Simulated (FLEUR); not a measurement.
**PtSe2: 5 runs along one coordinate**

System: PtSe2 (P-3m1, 3 atoms in the cell).
Method: Kohn-Sham DFT of a periodic cell, LDA, all-electron, no spin polarisation (FLEUR MaX-R8.1 (later development tree)).

The 5 runs differ only in the geometry, by an even scaling of the cell at fixed fractional positions. The structure derives from an entry of the Crystallography Open Database.

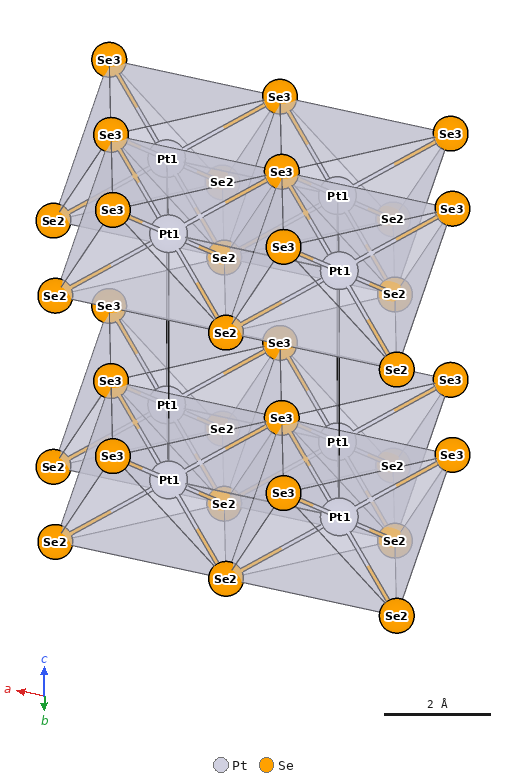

Figure 1. The structure of run 3 (polyhedral view of the cell of the calculation, seen at an oblique angle; polyhedra are completed across the faces of the cell; atoms are numbered from 1 in the order of the input).

**Input of run 3**
```
<?xml version="1.0" encoding="UTF-8" standalone="no"?>
<fleurInput fleurInputVersion="0.39">
   <comment>
      PtSe2                                                                                               
   </comment>
   <calculationSetup>
      <cutoffs Kmax="4.49" Gmax="13.9" GmaxXC="13.9" numbands="0"/>
      <scfLoop itmax="60" minDistance="0.00001" maxIterBroyd="15" imix="Anderson" alpha="0.05" precondParam="0.0" spinf="2.0" sdNocoIR="T"/>
      <coreElectrons ctail="T" frcor="F" kcrel="0" coretail_lmax="0"/>
      <xcFunctional name="vwn" relativisticCorrections="F"/>
      <magnetism jspins="1"/>
      <soc l_soc="F" theta="0.0" phi="0.0" spav="F"/>
      <expertModes spex="0" secvar="F"/>
      <geometryOptimization l_f="F" forcealpha="1.0" forcemix="BFGS" epsdisp="0.00001" epsforce="0.00001"/>
      <ldaU l_linMix="F" mixParam="0.05" spinf="1.0"/>
   </calculationSetup>
   <cell>
      <bzIntegration valenceElectrons="50.0" mode="hist" fermiSmearingEnergy="0.00183747">
         <kPointListSelection listName="default-1"/>
         <!-- k-points included here -->
         <xi:include xmlns:xi="http://www.w3.org/2001/XInclude" href="kpts.xml"> </xi:include>
      </bzIntegration>
      <!-- symmetry operations included here -->
      <xi:include xmlns:xi="http://www.w3.org/2001/XInclude" href="sym.xml"> </xi:include>
      <bulkLattice scale="1.0000000000">
         <bravaisMatrix>
            <row-1>    7.0373400880104002     0.0000000000000000     0.0000000000000000</row-1>
            <row-2>   -3.5186700440052001     6.0945152913003797     0.0000000000000000</row-2>
            <row-3>    0.0000000000000000     0.0000000000000000     9.5657936427252004</row-3>
         </bravaisMatrix>
      </bulkLattice>
   </cell>
   <atomSpecies>
      <species name="Platinum (Pt)" element="Pt" atomicNumber="78">
         <mtSphere radius="2.39" gridPoints="813" logIncrement="0.016"/>
         <atomicCutoffs lmax="10" lnonsphr="8"/>
         <electronConfig flipSpins="F">
            <coreConfig>(1s1/2) (2s1/2) (2p1/2) (2p3/2) (3s1/2) (3p1/2) (3p3/2) (4s1/2) (3d3/2) (3d5/2) (4p1/2) (4p3/2) (4d3/2) (4d5/2) (4f5/2) (4f7/2)</coreConfig>
            <valenceConfig>(5s1/2) (5p1/2) (5p3/2) (6s1/2) (5d3/2) (5d5/2)</valenceConfig>
            <stateOccupation state="(6s1/2)" spinUp="0.500000" spinDown="0.500000"/>
            <stateOccupation state="(5d3/2)" spinUp="1.800000" spinDown="1.800000"/>
            <stateOccupation state="(5d5/2)" spinUp="2.700000" spinDown="2.700000"/>
         </electronConfig>
         <energyParameters s="6" p="6" d="5" f="5"/>
         <lo type="SCLO" l="0" n="5" eDeriv="0"/>
         <lo type="SCLO" l="1" n="5" eDeriv="0"/>
         <lo type="SCLO" l="1" n="5" eDeriv="1"/>
         <lo type="SCLO" l="2" n="5" eDeriv="2"/>
         <lo type="SCLO" l="3" n="5" eDeriv="2"/>
      </species>
      <species name="Selenium (Se)" element="Se" atomicNumber="34">
         <mtSphere radius="1.85" gridPoints="629" logIncrement="0.019"/>
         <atomicCutoffs lmax="8" lnonsphr="6"/>
         <electronConfig flipSpins="F">
            <coreConfig>(1s1/2) (2s1/2) (2p1/2) (2p3/2) (3s1/2) (3p1/2) (3p3/2)</coreConfig>
            <valenceConfig>(3d3/2) (3d5/2) (4s1/2) (4p1/2) (4p3/2)</valenceConfig>
            <stateOccupation state="(4p1/2)" spinUp="0.666667" spinDown="0.666667"/>
            <stateOccupation state="(4p3/2)" spinUp="1.333333" spinDown="1.333333"/>
         </electronConfig>
         <energyParameters s="4" p="4" d="4" f="4"/>
         <lo type="SCLO" l="2" n="3" eDeriv="0"/>
         <lo type="SCLO" l="0" n="4" eDeriv="2"/>
         <lo type="SCLO" l="1" n="4" eDeriv="2"/>
         <lo type="SCLO" l="3" n="4" eDeriv="2"/>
      </species>
   </atomSpecies>
   <atomGroups>
      <atomGroup species="Platinum (Pt)">
         <relPos label="                   1">.0000000000 .0000000000 .0000000000</relPos>
         <force calculate="T" relaxXYZ="TTT"/>
      </atomGroup>
      <atomGroup species="Selenium (Se)">
         <relPos label="                   2">-1.000/3.000 1.000/3.000 -1.000/4.000</relPos>
         <relPos label="                   3">1.000/3.000 -1.000/3.000 1.000/4.000</relPos>
         <force calculate="T" relaxXYZ="TTT"/>
      </atomGroup>
   </atomGroups>
   <output dos="F" band="F" slice="F">
      <checks vchk="F" cdinf="F"/>
      <bandDOS minEnergy="-.5*Htr" maxEnergy="0.5*Htr" sigma="0.015" storeEVData="T"/>
      <vacuumDOS vacdos="F" integ="F" star="F" nstars="0" locx1="0.0" locy1="0.0" locx2="0.0" locy2="0.0" nstm="0" tworkf="0.0"/>
      <unfoldingBand unfoldBand="F" supercellX="1" supercellY="1" supercellZ="1"/>
      <plotting iplot="0" polar="F">
         <plot TwoD="T" vec1="  1.0  0.0  0.0" vec2="  0.0  1.0  0.0" vec3="  0.0  0.0  1.0" zero="  0.0  0.0  0.0" file="plot"/>
      </plotting>
      <chargeDensitySlicing numkpt="0" minEigenval="0.0" maxEigenval="0.0" nnne="0" pallst="F"/>
      <specialOutput eonly="F"/>
      <moessbauerParams electricFieldGradient="T" isomerShift="T" coreHyperfine="T" valenceHyperfine="T"/>
      <magneticCircularDichroism mcd="F" energyLo="-10.0" energyUp="0.0"/>
   </output>
  <!-- We include the file relax.xml here to enable relaxations (see documentation) -->
  <xi:include xmlns:xi="http://www.w3.org/2001/XInclude" href="relax.xml"> <xi:fallback/> </xi:include>
</fleurInput>
```

Command:
```bash
inpgen -f crystal.txt -profile fastHighL; fleur_MPI
```

Lattice vectors (Å) and fractional positions of run 3:
```
   3.724000    0.000000    0.000000
  -1.862000    3.225079    0.000000
   0.000000    0.000000    5.062000
Pt  0.000000  0.000000  0.000000
Se  0.666667  0.333333  0.750000
Se  0.333333  0.666667  0.250000
```

Run 2 has the same physical settings and fractional positions; its lattice vectors (Å) are:
```
   3.673670    0.000000    0.000000
  -1.836835    3.181491    0.000000
   0.000000    0.000000    4.993586
```

**Results, with one run withheld**

```tsv
run	volume per atom (Å³)	free energy per atom, from the lowest run given (meV)
1	19.049	29.40
2	19.455	?
3	20.265	0.00
4	21.076	15.68
5	21.481	32.27
```

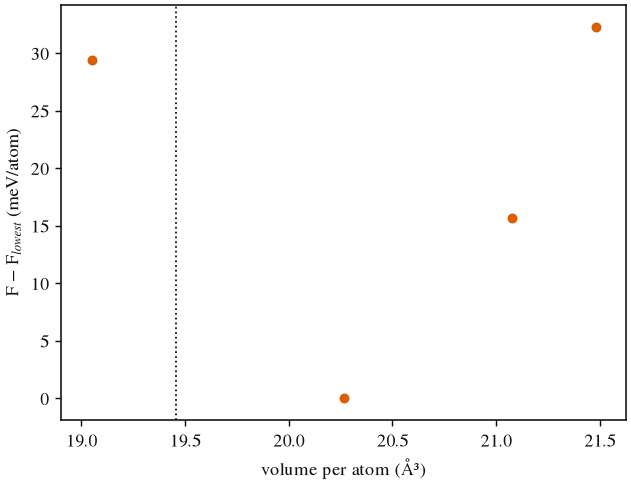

Figure 2. Free energy per atom of the runs given; the dotted line marks run 2.

Estimate the energy of run 2 from the others.

A quadratic polynomial in V^(−2/3) (the Birch–Murnaghan form), fitted to the 4 runs given, misses them by at most 0.05 meV per atom. With x = V^(−2/3) − 0.13380 Å⁻², it reads F = 1.1653 − 2402.5 x + 1.0645e+06 x² (meV per atom). At run 2 it gives 11.51 meV per atom, and the run itself gives 11.73. The fit has its minimum at 20.176 Å³ per atom, where V d²F/dV² gives 137 GPa. Cell shape and fractional positions are held, so this is the stiffness under even scaling; the relaxed bulk modulus wasn't computed and can be far lower in a crystal of layers, chains or molecules like this one.

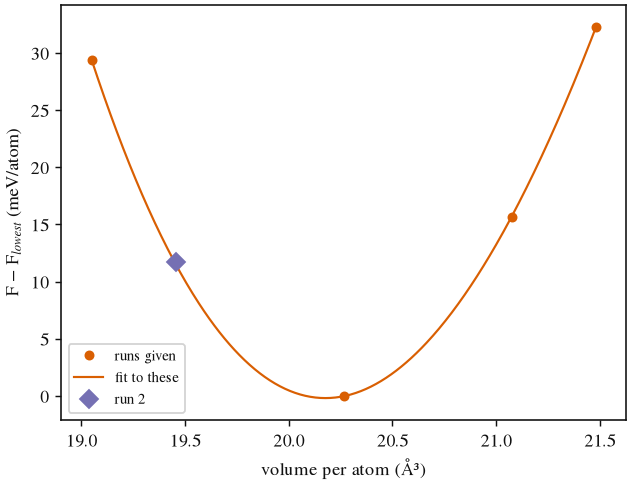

Figure 3. The fit and the withheld run.

**Output (run 2)**
```
Welcome to FLEUR        (www.flapw.de)
      MaX-Release 8.1          (www.max-centre.eu)

 ========== k-point set info ==========
 Selected k-point list: default-1
 k-point list type: mesh
 8 x 8 x 5
 Number of k points: 40

 ------------Calculation Setup---------------------------
 Number of MPI-tasks      :            1
 Number of PE/node        :            1
 Number of OMP-threads    :            1
 Most efficient MPI parallelization for:
           1           2           4           5           8          10          20          40
 Additional eigenvalue parallelization possible
 Number of basis functions:          718
 Approximate size of matrices (H+S) per k-point:         0.008 GB
 --------------------------------------------------------

 Iteration:     1   Distance:      14.68155406 me/bohr^3

 Iteration:     2   Distance:      12.48753461 me/bohr^3

 Iteration:     3   Distance:       6.27476991 me/bohr^3

 Iteration:     4   Distance:       3.29089711 me/bohr^3

 Iteration:     5   Distance:       1.52481405 me/bohr^3

 Iteration:     6   Distance:       0.48529838 me/bohr^3

 Iteration:     7   Distance:       0.40714523 me/bohr^3

 Iteration:     8   Distance:       0.07966583 me/bohr^3

 Iteration:     9   Distance:       0.03176000 me/bohr^3

 Iteration:    10   Distance:       0.01314737 me/bohr^3

 Iteration:    11   Distance:       0.00179208 me/bohr^3

 Iteration:    12   Distance:       0.00174000 me/bohr^3

 Iteration:    13   Distance:       0.00017165 me/bohr^3

 Iteration:    14   Distance:       0.00007973 me/bohr^3

 Iteration:    15   Distance:       0.00005594 me/bohr^3

 Iteration:    16   Distance:       0.00005079 me/bohr^3

 Iteration:    17   Distance:       0.00002393 me/bohr^3

 Iteration:    18   Distance:       0.00001545 me/bohr^3

 Iteration:    19   Distance:       0.00000275 me/bohr^3

 ********************************************************************
 Run finished successfully
 Stop message:
   all done
 ********************************************************************
```

Notes: Spin–orbit coupling is left out, which matters for Pt.

Time and hardware: 5 timed runs behind this (LDA equation of state; inputs of 3 atoms) needed 1.8 to 2.4 min of wall time each (median 2.1 min), on one thread of Arm Neoverse V2. The hosts were shared with other jobs.
